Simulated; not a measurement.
**TiCo3: density, localisation and related maps**

```
CELL_PARAMETERS angstrom
3.60473 0.00000 0.00000
0.00000 3.60473 0.00000
0.00000 0.00000 3.60473
ATOMIC_POSITIONS crystal
Ti 0.00000 0.00000 0.00000
Co 0.00000 0.50000 0.50000
Co 0.50000 0.00000 0.50000
Co 0.50000 0.50000 0.00000
```

Space group Pm-3m; a structure taken from a database or generated by program, which may or may not match a known phase; spin-polarised.

These are results of DFT PBE, scalar-relativistic, plane waves, PAW, not measurements.

Core electrons are frozen (PAW), and the valence fields are smoothed inside the atomic spheres.

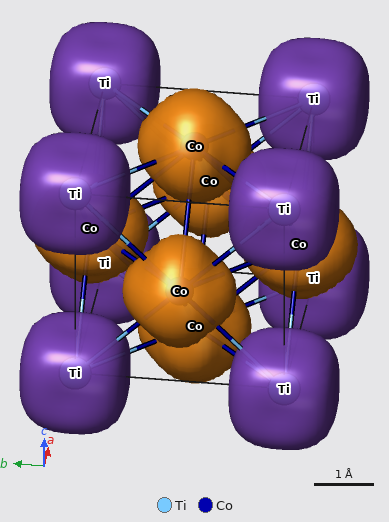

Figure 1. Isosurfaces of the spin density (up minus down) at +0.03 (orange) and −0.03 e/Å³ (purple), seen at an oblique angle. Sticks mark near contacts.

Where is the spin, and how is it ordered?

The largest spin moments sit on Ti: −0.4 μB; Co: +1.1 μB (×3) in one cell of 4 atoms: ferrimagnetic (opposed moments on unlike sites) in this solution. The cell of the calculation (4 atoms) carries 2.7 μB of net spin moment.

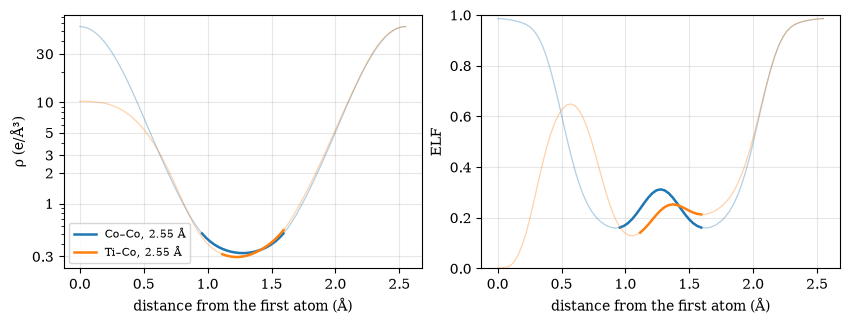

Figure 2. Valence charge density (pseudo) and electron localisation function along straight lines between neighbouring atoms. Thin, pale parts lie inside the atomic spheres.

Compare the contacts.

Co–Co (2.55 Å): ρ at the midpoint is about 0.32 e/Å³; the ELF is about 0.30 at the midpoint.
Ti–Co (2.55 Å): ρ at the midpoint is about 0.3 e/Å³; the ELF is about 0.25 at the midpoint (no shared electron pair shows on this line).

Does the calculation make it a metal, or give it a gap?

It is gapless in this calculation (a metal or semimetal).

Time and hardware: the PBE cell relaxation behind this (4 atoms in its input) took 94 s of wall time on one thread of Intel Xeon Platinum 8488C (Sapphire Rapids), with a peak memory of 0.61 GiB. Launch command: `dft run input.yaml --threads 1 --pin off --max-ram 2560MiB --backend cpu --events-out ev --progress --plain --runs-dir out`. The host was shared, so the time is rough. The program was a development build.
